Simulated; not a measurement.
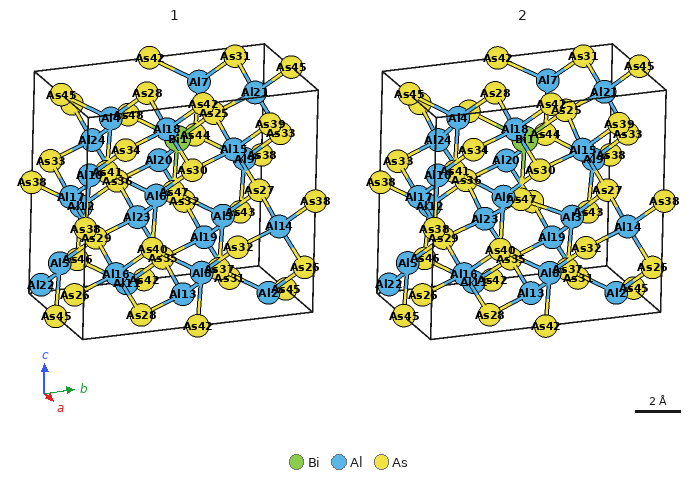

Two geometries of a defect cell of composition Al23BiAs24, drawn at one scale. One is the start of a relaxation, the other its converged end. The picture is a ball-and-stick view of the cell of the calculation (origin shifted), seen slightly off an axis.

The calculation used an electronic-structure code, DFT PBE, scalar-relativistic, plane waves, PAW. Set-up: plane-wave cutoff 420 eV; k-point mesh 2 × 2 × 2; occupations gaussian; smearing width 0.01 eV; mesh shifted by (0.5, 0.5, 0.5); no spin polarisation; atoms relaxed in a fixed cell; force threshold 0.025 eV/Å; at most 45 steps.

Q: Which of the two is the end point?

A: Structure 2 is the relaxed one. Case: Bi on a Al site (b), charge +0, atoms relaxed at the host's cell. Over 5 geometry steps the energy falls by 2.328 eV per cell of the calculation. The largest force component goes from 3.9 to 0.013 eV/Å. The largest moves, 0.36 Å, are those of As44, As47 and As48. As47 goes roughly along [2 −1 −3]. By element the largest moves are As 0.36 Å, Al 0.08 Å, Bi 0.05 Å. The cell doesn't change. Near-neighbour distances that change, for instance: Bi1–As44 2.478 → 2.816 Å, Bi1–As25 2.488 → 2.818 Å, Al11–As48 2.478 → 2.437 Å, Al20–As44 2.488 → 2.448 Å. Among the angles between lasting bonds that change: As39–Al7–As44 109.3° → 101.2°, Bi1–As47–Al23 109.6° → 101.9°, As46–Al11–As48 109.3° → 102.2°.

Run time: a run of the PBE relaxation behind this (48 atoms in its input) took 3.4 min (wall time) on 4 threads of Arm Neoverse V1, with a peak memory of 2.9 GiB. Command: `dft run input.yaml --threads 4 --pin off --max-ram 6144MiB --backend cpu --events-out ev --progress --plain --runs-dir out`. The machine was shared, and the program was a development build.
